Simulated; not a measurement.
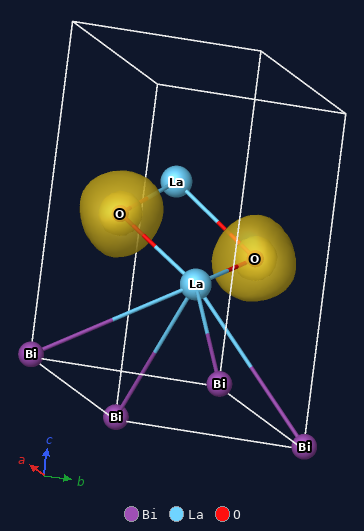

*La2BiO2. Isosurface of the electron localisation function at 0.75 (yellow), seen at an oblique angle. Only the valence region is drawn (cores and ρ < 0.01 e/Å³ removed). Sticks mark near contacts.*

Space group P1; a structure from a database of computed crystals, not necessarily the ambient phase; changed on purpose from its base cell (atoms moved at random by about 0.05 A); not relaxed (largest force 0.6 eV/Å).

Computed with Kohn-Sham DFT of a periodic cell, PBE, built-in PAW.

In a PAW calculation such maps are meaningful between the atoms, not at the nuclei.

Input

```
crystal:
  lattice:
    - [-2.03704185, 2.03704185, 7.10340579]
    - [2.03704185, -2.03704185, 7.10340579]
    - [2.03704185, 2.03704185, -7.10340579]
  atoms:
    - { symbol: Bi, position: [0.005946, 0.001067, -6.3e-05] }
    - { symbol: La, position: [0.340817, 0.347199, 0.013245] }
    - { symbol: La, position: [0.677017, 0.676366, 0.018915] }
    - { symbol: O, position: [0.249827, 0.754209, 0.505193] }
    - { symbol: O, position: [0.744874, 0.245587, 0.493343] }
hamiltonian:
  xc: pbe
  pseudopotentials: { kind: paw }
kpoints:
  mp_grid: { grid: [9, 9, 9] }
scf:
  occupations: { method: fermi_dirac, width: 0.05 }
output:
  forces: true
  stress: true
  eigenvalues: true
  write_density: true
  write_potential: true
  elf: true
  volumetric_format: npy
```

Command:

```sh
dft run input.yaml --threads 2 --pin off --max-ram 5120MiB --backend cpu --events-out ev --progress --plain --runs-dir out
```

Below, planes, directions and counts refer to the conventional cell (a = 4.07 Å, b = 4.07 Å, c = 7.67 Å, α = 105.41°, β = 105.41°, γ = 90.00°).

Question: What do the ELF domains correspond to?

Answer: The surface consists of two regions wrapped around O (the valence shell of each), counted in one cell of 5 atoms. Regions shared between cells count once. Profiles from the grid: La–O (2.30 Å): the ELF is about 0.30 at the midpoint (no shared electron pair shows on this line). La–Bi (3.66 Å): the ELF peaks at about 0.55 in the valence shell of Bi, 1.4 Å from its nucleus, and drops to about 0.10 between the two atoms; no shared electron pair shows on this line.

Question: Does the calculation make it a metal, or give it a gap?

Answer: It has no gap at the Fermi level in this calculation.

The PBE single point behind this (5 atoms in its input) took 94 s of wall time on 2 threads of Intel Xeon at 2.7 GHz, with a peak memory of 1.2 GiB. The host was shared, and the program was a development build.
